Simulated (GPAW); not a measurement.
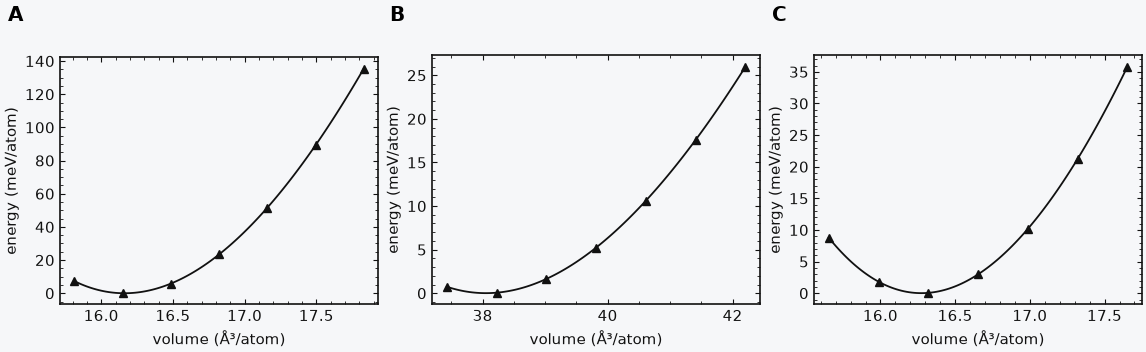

Each panel shows the energy against volume for one of these solids: CsSnBr₃, Pm-3m (No. 221); TiAl, P-6m2 (No. 187); W, Pbcm (No. 57).

Computed with GPAW 26.7.0: PAW DFT in plane waves, on a grid or in atomic orbitals, no spin polarisation; energies at scaled volumes of the given cell, shape and fractions fixed, counted from the fit's minimum, third-order Birch-Murnaghan fit. Level: PBEsol.

Match the panels to the solids.

Answer. A is W (energy from 0 meV/atom to 135 meV/atom, V0 16.16 Å³/atom, B0 299 GPa); B is CsSnBr₃ (energy from 0.05 meV/atom to 25.99 meV/atom, V0 38.05 Å³/atom, B0 22.3 GPa); C is TiAl (energy from 0.03 meV/atom to 35.83 meV/atom, V0 16.27 Å³/atom, B0 112 GPa).

For TiAl, limits of the calculation: the atomic fractions, and in a volume scan the shape, are frozen while scaling, which makes layered, chain and framework solids too stiff.

For W, limits of the calculation: the atomic fractions, and in a volume scan the shape, are frozen while scaling, which makes layered, chain and framework solids too stiff.

Cost: 3 timed runs behind this (PBEsol equation of state; inputs of 2 to 5 atoms) needed 3 to 10 min of wall time each, on 1 to 4 threads or MPI ranks of Arm Neoverse V1 or Intel Xeon at 2.5 GHz (Skylake/Cascade Lake). The hosts were shared, so the times are rough.
